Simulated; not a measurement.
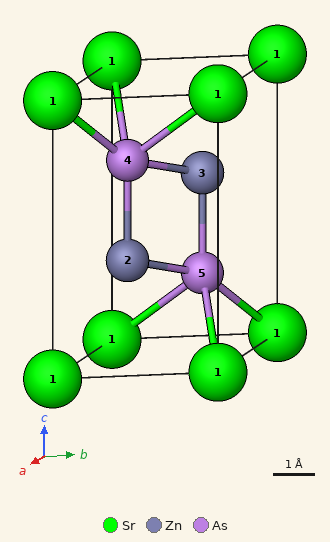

The input geometry (ball-and-stick view of the cell of the calculation, seen slightly off an axis; atoms are numbered from 1 in the order of the input). Near neighbours in the crystal (not all of them lie inside the picture): Sr has 6 As at 3.06 Å; Zn has 4 As at 2.49 to 2.55 Å; As has 3 Sr at 3.06 Å and 4 Zn at 2.49 to 2.55 Å.

# Band-structure calculation, with input and output: SrZn₂As₂

SrZn₂As₂ (P-3m1, 5 atoms in the cell), computed with DFT LDA, scalar-relativistic, plane waves, PAW, no spin polarisation.

The structure derives from a Materials Project entry. Figures and captions count atoms from 1; the log counts them from 0 in places.

## Output
```
scf.n_extra_bands = 12 over 32 filled bands (N_el = 64.0): the run solves 44 bands
Engine: dft, x86_64-unknown-linux-gnu
Pseudopotentials: kind: paw
Pseudopotential: Sr, paw, valence charge 10, recommended cutoff 420 eV (normal), Sr.paw
Pseudopotential: Zn, paw, valence charge 12, recommended cutoff 420 eV (normal), Zn.paw
Pseudopotential: As, paw, valence charge 15, recommended cutoff 420 eV (normal), As.paw
Functional definition: SPW92
  exchange = slater_x
  correlation = pw_c
Crystal: 5 atoms, lattice volume = 104.980 Å³
Basis set: ecut = 420 eV, 2027 PW (Γ)
Bands: 44, of which v1, the nominal top of the filled ones, is band 32 counted from 1 (31 counted from 0)
Symmetry: 12 space group operations
Space group: P-3m1 (ITA 164), of the structure as read, at distance tolerance 4.7e-5 Å
k-points: 100 of 864
Non-local potential: Sr, projectors of the file, l = 0: 3, l = 1: 2, l = 2: 2
Non-local potential: Zn, projectors of the file, l = 0: 2, l = 1: 2, l = 2: 3, l = 3: 1
Non-local potential: As, projectors of the file, l = 0: 2, l = 1: 2, l = 2: 3, l = 3: 1
PAW form: soft (Blöchl's): semilocal exchange-correlation on the pseudo side does not see the compensation charge
PAW frozen core: Sr, regenerated for the run's functional, and the local potential with it (the file was generated under x = pbe(κ = 0.804, μ = 0.2195149727645171), c = pbe(β = 0.06672455060314922))
PAW frozen core: Zn, regenerated for the run's functional, and the local potential with it (the file was generated under x = pbe(κ = 0.804, μ = 0.2195149727645171), c = pbe(β = 0.06672455060314922))
PAW frozen core: As, regenerated for the run's functional, and the local potential with it (the file was generated under x = pbe(κ = 0.804, μ = 0.2195149727645171), c = pbe(β = 0.06672455060314922))
PAW one-centre angular grid: Sr, 110 points (default); XC on 64 Gauss nodes
PAW one-centre angular grid: Zn, 590 points (default); XC on 64 Gauss nodes
PAW one-centre angular grid: As, 590 points (default); XC on 64 Gauss nodes
Initial density: superposition of atomic densities (neutral atoms: chi_scale 0, normalization atom), corrected by the library's trained network
Initial wavefunctions: pseudopotential atomic-orbital guess
Functional: x = slater, c = lda
SCF iter   1: F=—  HF=-19487.585200 eV  |F-HF|=—  |Δ(HF+E_count)|=         —  Δρ=5.26e-3  dr2=3.14e-2  ethr=1.77e-3  ⟨swp⟩=7.4  Hψ=20871  notcnv=0  defer=76
preconditioner: auto → Resta (q_TF=auto, 2.512 Å⁻¹)  ε∞=4.3  [insulator: Δε(μ)=0.293 eV  Ē_g=12.840 eV  σ=0.010 eV  W_gap=1.00  n_scr=34 (ndim 8)  ℏωp=23.5 eV  f_vac=0.021  D(μ)=0.00/eV (n_scr^D=0)  ε∞_Penn≈4.3]
SCF iter   2: F=—  HF=-19487.581378 eV  |F-HF|=—  |Δ(HF+E_count)|=   3.82e-3  Δρ=2.43e-3  dr2=3.56e-3  ethr=4.91e-5  ⟨swp⟩=3.0  Hψ=8002  notcnv=0  defer=581
SCF iter   3: F=—  HF=-19487.580967 eV  |F-HF|=—  |Δ(HF+E_count)|=   4.11e-4  Δρ=1.16e-3  dr2=7.81e-4  ethr=5.56e-6  ⟨swp⟩=2.8  Hψ=6470  notcnv=0  defer=583
SCF iter   4: F=—  HF=-19487.580982 eV  |F-HF|=—  |Δ(HF+E_count)|=   1.48e-5  Δρ=5.33e-4  dr2=2.32e-4  ethr=1.22e-6  ⟨swp⟩=2.0  Hψ=6018  notcnv=0  defer=583
SCF iter   5: F=—  HF=-19487.580866 eV  |F-HF|=—  |Δ(HF+E_count)|=   1.16e-4  Δρ=1.07e-4  dr2=1.36e-5  ethr=3.63e-7  ⟨swp⟩=2.0  Hψ=5769  notcnv=0  defer=583
SCF iter   6: F=—  HF=-19487.580866 eV  |F-HF|=—  |Δ(HF+E_count)|=   3.47e-7  Δρ=3.88e-5  dr2=1.55e-6  ethr=2.13e-8  ⟨swp⟩=2.2  Hψ=6226  notcnv=0  defer=583
SCF iter   7: F=—  HF=-19487.580866 eV  |F-HF|=—  |Δ(HF+E_count)|=   5.88e-8  Δρ=1.21e-5  dr2=2.16e-7  ethr=2.42e-9  ⟨swp⟩=2.0  Hψ=7007  notcnv=0  defer=583
SCF iter   8: F=-19487.580866 eV  HF=-19487.580866 eV  |F-HF|=3.95e-9  |Δ(HF+E_count)|=   1.13e-8  Δρ=1.92e-6  dr2=8.96e-9  ethr=1.56e-10  ⟨swp⟩=14.9  Hψ=34329  notcnv=0
SCF 1 converged in 8 iterations: F = -19487.580866 eV  dr2 = 8.96e-9
  greatest PAW one-centre occupation: 0.999 electrons in one spin orbital (limit 2), on the As atom at site 4 (counted from 0), in its partial waves of l = 2
NSCF: frozen V_eff on 129 k-points
NSCF: frozen V_eff on 293 k-points
SCF converged after 8 iterations
Free energy (F): -19487.580866 eV
Harris-Foulkes:  -19487.580866 eV  (|F-HF|=3.95e-9)
Internal energy: -19487.580866 eV  (E = F + TS)
E sigma→0 (E₀):  -19487.580866 eV
Fermi energy:    9.995015 eV
--- Per-component energies (eV) ---
  E_band       = -478.347131
  E_kinetic    = 721.876194
  E_local      = -8029.621672  (includes V_loc(G=0)·N_el)
  E_nonlocal   = 106.572997
  E_hartree    = 3769.187363
  E_xc         = -604.040055
  E_vxc        = -432.570635  (∫ρ·V_xc dr)
  E_paw        = -9615.366009  (= ΣΔE_a)
  E_vpaw       = -382.976159  (= ΣTr[D̂ρ^β])
  E_aug_tail   = -0.000684  (compensation charges beyond the density's cutoff)
  E_ewald      = -5843.747878
  E_core_change = 7.558878  (= ΣΔE_core)
  E_smearing   = -0.000000  (= −TS)
  E_closure    = 0.000000  (closes the sum)
  Σ components = -19487.580866   (vs F -19487.580866, Δ=0.00e0)
--- Forces (eV/Å), atoms counted from 1 ---
  atom   1  Sr     0.00000000     0.00000000     0.00000000
  atom   2  Zn     0.00000000    -0.00000000    -0.00011111
  atom   3  Zn     0.00000000     0.00000000     0.00011111
  atom   4  As    -0.00000000    -0.00000000    -0.00059266
  atom   5  As    -0.00000000     0.00000000     0.00059266
  max |Σ_I F_I| component: 3.47e-18 eV/Å
--- Stress (GPa, compression-positive) ---
        0.004503       0.000000       0.000000
        0.000000       0.004503      -0.000000
       -0.000000      -0.000000      -0.049231
  P = ⅓ Tr σ = -0.0134 GPa (-0.134 kbar)
--- Band table (eV; the first three rows and the last of 100) ---
  k-point 0: bands = ["-25.3887", "-25.3887", "-25.3884", "-25.3884", "-25.3761", "-25.3755", "-25.3734", "-25.3734", "-25.3731", "-25.3731", "-25.2623", "-7.5395", "-7.2713", "-7.2713", "-2.5049", "-1.1944", "2.1085", "2.1085", "2.1632", "2.1632", "2.3901", "2.3901", "2.4350", "2.4787", "2.6065", "2.6065", "4.4001", "8.3920", "8.3920", "9.7361", "9.8342", "9.8342", "10.1556", "10.6802", "11.7571", "12.6836", "12.6836", "13.4301", "13.4301", "14.2299", "14.2299", "16.1125", "16.3820", "18.4905"]
  k-point 1: bands = ["-25.3887", "-25.3887", "-25.3884", "-25.3884", "-25.3761", "-25.3756", "-25.3734", "-25.3734", "-25.3731", "-25.3731", "-25.2623", "-7.5415", "-7.2713", "-7.2713", "-2.4400", "-1.2836", "2.1067", "2.1067", "2.1649", "2.1649", "2.3648", "2.3914", "2.3914", "2.4878", "2.6051", "2.6051", "4.6358", "8.4581", "8.4581", "8.9741", "9.6795", "9.6795", "10.1574", "11.2915", "11.9771", "12.7394", "12.7394", "13.4649", "13.4649", "14.4828", "14.4828", "15.5714", "16.9310", "17.8516"]
  k-point 2: bands = ["-25.3887", "-25.3887", "-25.3884", "-25.3884", "-25.3760", "-25.3756", "-25.3734", "-25.3734", "-25.3731", "-25.3731", "-25.2623", "-7.5456", "-7.2713", "-7.2713", "-2.2702", "-1.5011", "2.1032", "2.1032", "2.1682", "2.1682", "2.2653", "2.3939", "2.3939", "2.4907", "2.6023", "2.6023", "5.1691", "8.0152", "8.6492", "8.6492", "9.3359", "9.3359", "10.1675", "11.5063", "12.6783", "12.6783", "12.9152", "13.9267", "13.9267", "14.8138", "14.8138", "15.2258", "16.3505", "16.9771"]
  k-point 99: bands = ["-25.4054", "-25.3884", "-25.3883", "-25.3883", "-25.3762", "-25.3751", "-25.3751", "-25.3736", "-25.3733", "-25.3733", "-25.2208", "-7.4954", "-7.4954", "-7.4046", "-1.1064", "-1.1064", "2.2506", "2.2654", "2.2654", "2.3054", "2.3350", "2.3947", "2.3947", "2.5236", "2.7280", "2.7280", "4.5362", "4.5362", "5.8305", "6.8537", "7.7402", "7.7402", "11.7801", "11.7801", "14.1806", "14.4970", "14.6800", "14.6800", "15.8259", "15.8259", "16.2729", "17.0529", "17.0529", "17.3109"]
--- Löwdin populations: 5 sites ---
  site symbol       q [e]
     0     Sr      8.4143
     1     Zn     10.8038
     2     Zn     10.8038
     3     As     16.6031
     4     As     16.6031
  spilling = 0.012060 (of n_electrons = 64.000000)
--- Bader charges: 5 sites ---
  site symbol  charge [e]  shift [e]
     0     Sr      1.2936     0.0000
     1     Zn      0.4056     0.0024
     2     Zn      0.4056     0.0024
     3     As     -1.0525     0.0024
     4     As     -1.0524     0.0024
  estimated error of the sums over rays = 6.1e-4 e
```

## File bader_charges.tsv
```
# site	symbol	x_ang	y_ang	z_ang	partial_charge_e	electrons	volume_ang3	relative_density_drop	shared_charge_e	partial_wave_shift_e
# quadrature_error_electrons = 6.1e-4
0	Sr	0.0000	0.0000	0.0000	1.29363	36.70637	18.88	-	1.29363	0.00000
1	Zn	2.0662	1.1929	2.6279	0.40564	29.59436	15.66	-	0.40564	0.00238
2	Zn	0.0000	2.3858	4.4707	0.40564	29.59436	15.66	-	0.40564	0.00238
3	As	2.0662	1.1929	5.1803	-1.05252	34.05252	27.39	-	-1.05252	0.00238
4	As	0.0000	2.3858	1.9184	-1.05241	34.05241	27.39	-	-1.05241	0.00238
```

## File populations.tsv
```
# site	symbol	l	j	q
# orbitals = lowdin
# n_electrons = 64.000000
# spilling = 0.012060
0	Sr	0_4S	-	1.972261
0	Sr	0_5S	-	0.460602
0	Sr	1_4P	-	5.981440
1	Zn	0_4S	-	0.831619
1	Zn	2_3D	-	9.972197
2	Zn	0_4S	-	0.831619
2	Zn	2_3D	-	9.972197
3	As	0_4S	-	1.809017
3	As	1_4P	-	4.794962
3	As	2_3D	-	9.999121
4	As	0_4S	-	1.809017
4	As	1_4P	-	4.794962
4	As	2_3D	-	9.999121
```

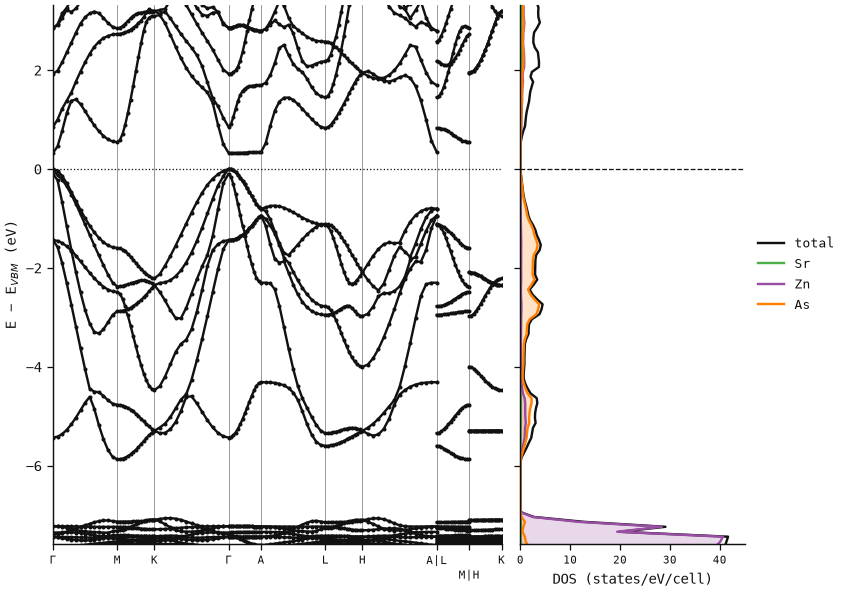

Band structure along Γ–M–K–Γ–A–L–H–A|L–M|H–K and density of states (projected on Löwdin-orthogonalised atomic shells), with energies from the valence-band top. There is a gap of 0.32 eV on this path, direct, at Γ.

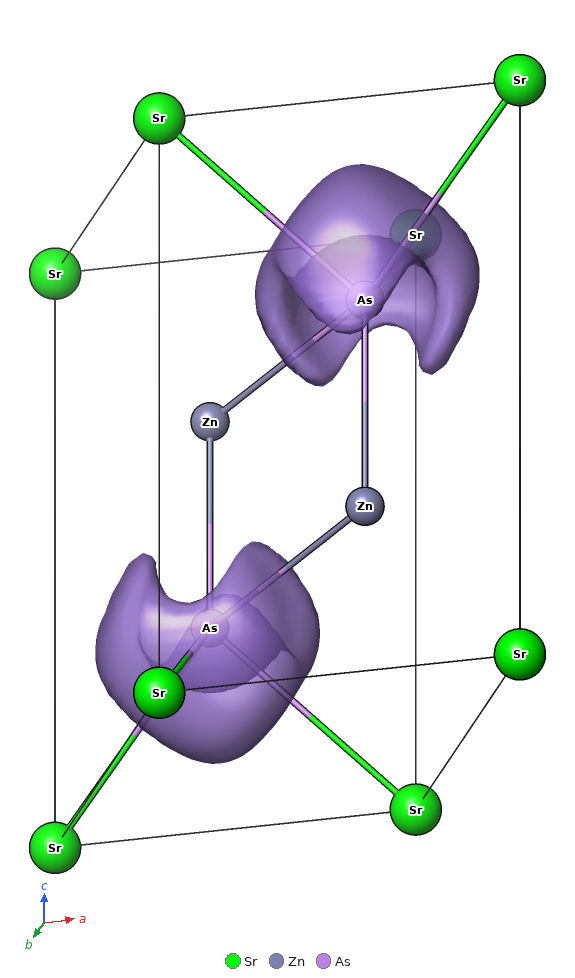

Isosurface of the ELF at 0.65 (purple), seen at an oblique angle. Core shells and regions of very low density are left out. Sticks mark near contacts. The outline is the cell set on symmetry axes. Values along the shortest contacts: Zn–As (2.49 Å): the ELF is about 0.55 at the midpoint. Sr–As (3.06 Å): the ELF peaks at about 0.70 in the valence shell of As, 1.0 Å from its nucleus, and drops to about 0.10 between the two atoms, as expected for ionic bonding with no shared pair. In a PAW calculation such maps are meaningful between the atoms, not at the nuclei.

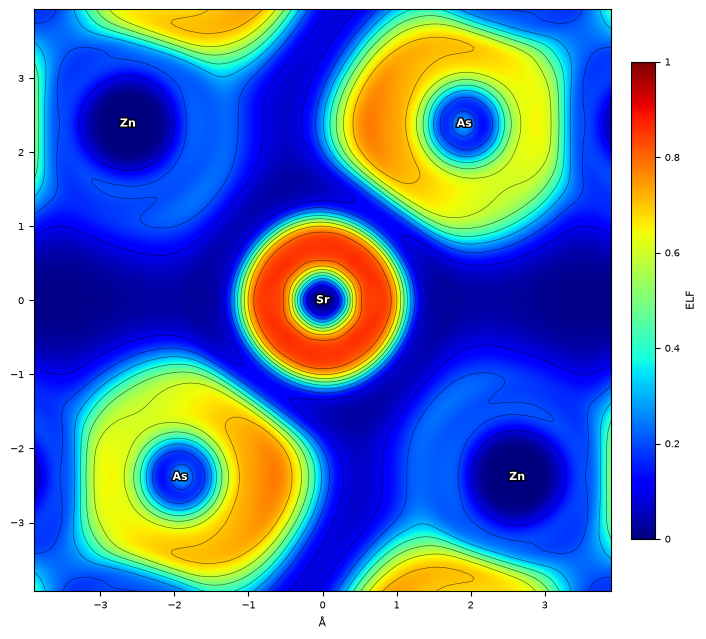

Electron localisation function on the (110) plane of the conventional cell. The section cuts through Sr, Zn and As sites. The strong features right at Sr lie inside the PAW spheres (semicore, d or f shells) and say nothing about bonding.

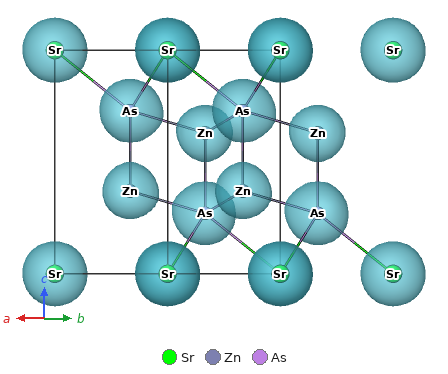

Isosurface of the valence electron density at 0.5 e/Å³ (cyan), seen along [110]. Sticks mark near contacts. The outline is the cell set on symmetry axes. At this value the density breaks into separate islands; it holds about 75 % of the electrons treated as valence (semicore included). It is pinched off along the Zn–As (2.49 Å), Sr–As (3.06 Å) and Zn–As (2.55 Å) contacts. On the grid the lowest density along these lines, outside the cores, is 0.39 e/Å³ (Zn–As, 2.49 Å), 0.16 e/Å³ (Sr–As, 3.06 Å) and 0.31 e/Å³ (Zn–As, 2.55 Å).

This output came from the following input.

## The input
```yaml
crystal:
  lattice:
    - [4.132364805, 0.0, 0.0]
    - [-2.0661824025, 3.5787328988, 0.0]
    - [0.0, 0.0, 7.0986964892]
  atoms:
    - { symbol: Sr, position: [0.0, 0.0, 0.0] }
    - { symbol: Zn, position: [0.6666666667, 0.3333333333, 0.3702014109] }
    - { symbol: Zn, position: [0.3333333333, 0.6666666667, 0.6297985891] }
    - { symbol: As, position: [0.6666666667, 0.3333333333, 0.7297594571] }
    - { symbol: As, position: [0.3333333333, 0.6666666667, 0.2702405429] }
basis:
  ecutwfc: 420
kpoints:
  mp_grid: { grid: [12, 12, 6] }
  band_path:
    path:
      - [[0.0, 0.0, 0.0], [0.5, 0.0, 0.0], [0.33333333, 0.33333333, 0.0], [0.0, 0.0, 0.0], [0.0, 0.0, 0.5], [0.5, 0.0, 0.5], [0.33333333, 0.33333333, 0.5], [0.0, 0.0, 0.5]]
      - [[0.5, 0.0, 0.5], [0.5, 0.0, 0.0]]
      - [[0.33333333, 0.33333333, 0.5], [0.33333333, 0.33333333, 0.0]]
    npoints: 14
hamiltonian:
  xc: lda
scf:
  occupations: { method: gaussian, width: 0.01 }
  n_extra_bands: 12
output:
  forces: true
  stress: true
  eigenvalues: true
  populations: true
  dos: { projected: true, de: 0.02, nscf_kmesh: { grid: [18, 18, 9] } }
  bader: true
  write_density: true
  write_potential: true
  elf: true
  volumetric_format: npy
```

Launched with:
```bash
dft run input.yaml --threads 2 --pin off --max-ram 5120MiB --backend cpu --events-out ev --progress --plain --runs-dir out
```

## Summary

| quantity | value |
| --- | --- |
| outcome | converged |
| space group (tolerance 0.01 Å) | P-3m1 (164) |
| electrons treated | 64 |
| free energy | −19487.5809 eV |
| Fermi energy | 9.995 eV |
| gap on the k-point mesh | 0.32 eV |
| gap on the band path | 0.32 eV |
| pressure | −0.01 GPa |
| largest force (length of the vector) | 0.001 eV/Å |
| hardware | 2 threads of Intel Xeon @ 2.50GHz (Skylake/Cascade Lake), 189 GiB of memory available, shared host |
| wall time | 2.6 min (CPU time 5.2 min) |
| peak memory | 0.98 GiB |
